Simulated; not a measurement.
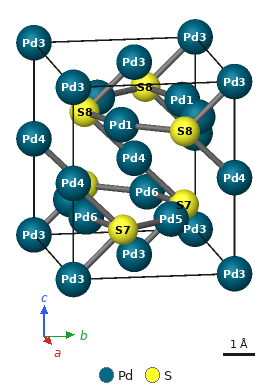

Starting structure of a crystal of Pd3S (set up in Cmcm). A ball-and-stick model of the conventional cell (2 times the calculation's cell), seen slightly off an axis. Lengths and directions refer to the drawn axes.

Level of theory: DFT PBE, scalar-relativistic, plane waves, PAW.

Input
```yaml
crystal:
  lattice:
    - [3.68435454, -2.67524123, 0.0]
    - [3.68435454, 2.67524123, 0.0]
    - [0.0, 0.0, 6.41634178]
  atoms:
    - { symbol: Pd, position: [0.4593596, 0.15115435, 0.75] }
    - { symbol: Pd, position: [0.84884565, 0.5406404, 0.75] }
    - { symbol: Pd, position: [0.0, 0.0, 0.0] }
    - { symbol: Pd, position: [0.0, 0.0, 0.5] }
    - { symbol: Pd, position: [0.15115435, 0.4593596, 0.25] }
    - { symbol: Pd, position: [0.5406404, 0.84884565, 0.25] }
    - { symbol: S, position: [0.69169228, 0.30830772, 0.25] }
    - { symbol: S, position: [0.30830772, 0.69169228, 0.75] }
basis:
  ecutwfc: 420
kpoints:
  mp_grid: { grid: [10, 10, 6] }
hamiltonian:
  xc: pbe
scf:
  occupations: { method: gaussian, width: 0.1 }
output:
  forces: true
  stress: true
  eigenvalues: true
relax:
  adjacent_minimum: "off"
  f_tol: 0.01
  max_steps: 80
  cell: { stress_tol: 0.05 }
```

Launched with:
```bash
dft run input.yaml --threads 1 --pin off --max-ram 2560MiB --backend cpu --events-out ev --progress --plain --runs-dir out
```

**What does the optimiser find from here?**

Over 4 accepted moves (5 points after the start) the energy falls by 2.4 meV per atom. The largest force component goes from 0.045 to 0.00078 eV/Å. Pressure: 2.62 GPa at the start and −0.01 GPa at the end. The SCF was repeated once at an unchanged geometry on a basis and grid sized afresh for the cell, which shifted the energy by 0.1 meV per atom at most. The largest moves relative to the cell, 0.009 Å, are those of Pd1, Pd2, Pd5 and Pd6. Pd1 goes roughly along [1 3 0]. By element the largest moves are Pd 0.009 Å, S 0.006 Å. The volume changes by +1.8 %, with a 7.369 → 7.410 Å (+0.6 %), b 5.350 → 5.394 Å (+0.8 %), c 6.416 → 6.442 Å (+0.4 %). Near-neighbour distances that change, for instance: Pd1–S8 2.396 → 2.413 Å, Pd1–S8 (another image) 2.341 → 2.355 Å, Pd3–S7 2.301 → 2.311 Å. The space group stays Cmcm (No. 63).

Cost: the PBE cell relaxation behind this (8 atoms in its input) needed 5.6 min on one thread of Intel Xeon Platinum 8259CL (Skylake/Cascade Lake), with a peak memory of 1 GiB. The host was shared, so the time is rough. The program was a development build.
